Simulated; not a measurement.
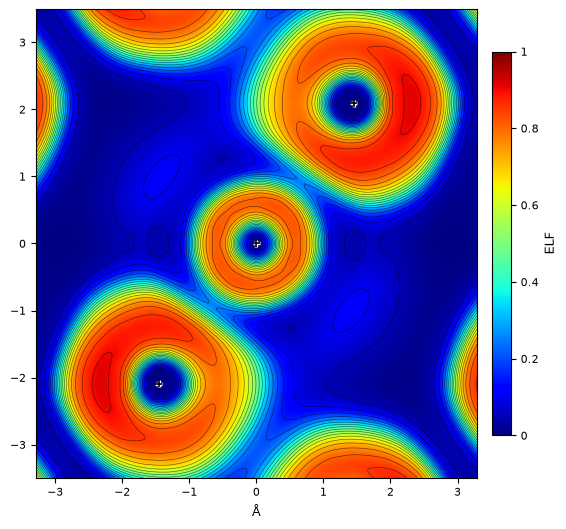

The ELF on a plane through atoms (crosses mark nuclei in the plane).

All numbers below come from DFT PBEsol, scalar-relativistic, plane waves, PAW.

Candidates:
A. ZrS$_{2}$, a = 3.63 Å, b = 3.63 Å, c = 5.88 Å, α = 90.00°, β = 90.00°, γ = 120.00°. Space group P-3m1.
B. WS$_{2}$, a = 3.15 Å, b = 3.15 Å, c = 16.95 Å, α = 90.00°, β = 90.00°, γ = 120.00°. Space group P-6m2; a cell that goes back to a database of computed crystals (as listed there, or changed since), not necessarily the ambient phase.
C. HfN, a = 3.12 Å, b = 3.12 Å, c = 5.50 Å, α = 90.00°, β = 90.00°, γ = 120.00°. Space group P6₃/mmc; a structure from a database of computed crystals, not necessarily the ambient phase; changed on purpose from its base cell (uniaxial strain along c, a, b and atoms relaxed: +2.0 %); computed pressure about −3 GPa in this cell.

### Which system is this?

Candidate A: ZrS$_{2}$ on the (110) plane of the conventional cell, which holds Zr and S. Zr–S (2.55 Å): the ELF peaks at about 0.85 in the valence shell of S, 0.8 Å from its nucleus, and is about 0.40 at the midpoint.

Wall time of the runs: PBEsol single point (2 runs, 3 atoms), 6.4 to 42 s each on 1 to 2 threads; PBEsol cell relaxation (4 atoms), 3.4 min on one thread. They ran on various Arm Neoverse and Intel Xeon processors. Each time covers all that its run computed. The hosts were shared, and the program was a development build.
